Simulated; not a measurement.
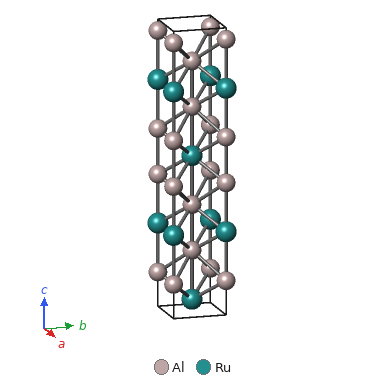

System: Al₂Ru, space group I4/mmm (No. 139). The picture shows the cell.

Structure:
```
CELL_PARAMETERS angstrom
-3.12136 0.00000 0.00000
0.00000 -3.12136 0.00000
0.00000 0.00000 16.84621
ATOMIC_POSITIONS crystal
Al 0.50000 0.50000 0.36929
Al 0.00000 0.00000 0.11929
Al 0.50000 0.50000 0.86929
Al 0.00000 0.00000 0.61929
Al 0.00000 0.00000 0.96021
Al 0.50000 0.50000 0.71021
Al 0.00000 0.00000 0.46021
Al 0.50000 0.50000 0.21021
Ru 0.00000 0.00000 0.28975
Ru 0.50000 0.50000 0.03975
Ru 0.00000 0.00000 0.78975
Ru 0.50000 0.50000 0.53975
```

Method: rigid slide of a crystal across a plane by tilting cell vector c, one fault a cell, unrelaxed, by plane-wave density functional theory with PAW datasets, free energies less that of the undisturbed cell; scalar-relativistic. Level: PBEsol, no spin polarisation.

wave cutoff 420 eV; k mesh 15×15×3; occupations Gaussian; smearing width 0.15 eV; k shift (0, 0, 0) (mesh steps); start relaxed; height of the cut 0 (fraction of cell vector c); slip vector (1, 0) (multiples of cell vectors a and b).

The points at slip 0.6, 0.7, 0.8 and 0.9 follow from computed ones by symmetry.

Predict the fault energy against slip. The slip takes the values 0.0, 0.1, 0.2, 0.3, 0.4, 0.5, 0.6, 0.7, 0.8, 0.9.

The highest fault energy among the points, a lower bound to the barrier to rigid slip along this vector, is 5570 mJ/m² at slip 0.5; no local minimum, hence no metastable fault, shows among the points. The spacing at cut is 1.34 Å.

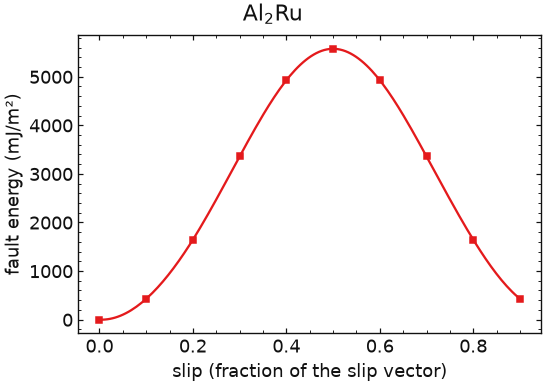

Timing: 6 of the runs behind this (PBEsol single point; inputs of 12 atoms) needed 14 to 60 s of wall time each (median 53 s), on 2 threads of Intel Xeon Platinum 8488C (Sapphire Rapids). Launch command: `dft run input.yaml --threads 2 --pin off --max-ram 5120MiB --backend cpu --events-out ev --progress --plain --runs-dir out`. The hosts were shared, and the program was a development build.
